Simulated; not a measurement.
System: RbLuSe₂, space group R-3m (No. 166), 4 atoms in the primitive cell, relaxed with r2SCAN; a = 4.141 Å, c = 23.792 Å (hexagonal axes). Run without spin-orbit coupling: PBE, built-in PAW set, 8×8×8 k mesh, 420 eV cutoff, Fermi-Dirac smearing of 0.02 eV. Run with it: PBE, built-in PAW set, 8×8×8 k mesh, 420 eV cutoff, fixed occupations. Neither carries moments.

Without spin-orbit coupling the direct gap is 2.60 eV at Γ.

> What does spin-orbit coupling change near the gap?

Without it a twofold level lies 0.354 eV above a single one. The coupling mixes them into three pairs, the lower two 0.198 and 0.634 eV under the top one. The vertical gap goes from 2.60 to 2.44 eV at Γ. The smallest gap over all k points computed narrows from 1.95 eV (valence top at Γ, conduction bottom at F) to 1.79 eV.

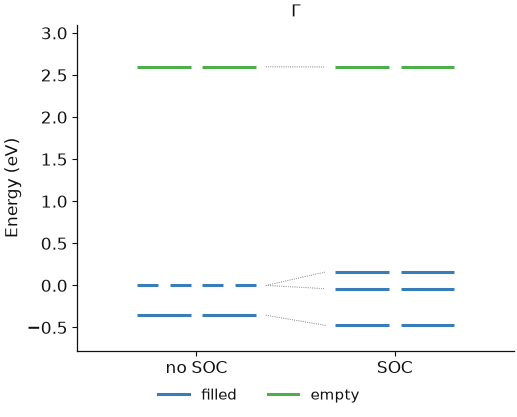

Levels at Γ, each bar one state with spin counted. Zero is the valence top without spin-orbit coupling, and the two sets are aligned on the mean of the six top valence states at Γ.

LDA, GGA and most meta-GGA functionals understate gaps. Semilocal functionals put the filled 4f levels of Lu too high.

Run times: of two timed runs behind this (inputs of 4 atoms), the shorter took 9.8 s of wall time and the longer 64 s, on 2 threads of Intel Xeon Platinum 8488C (Sapphire Rapids). For example: PBE band structure, 9.8 s. The hosts were shared, and the program was a development build.
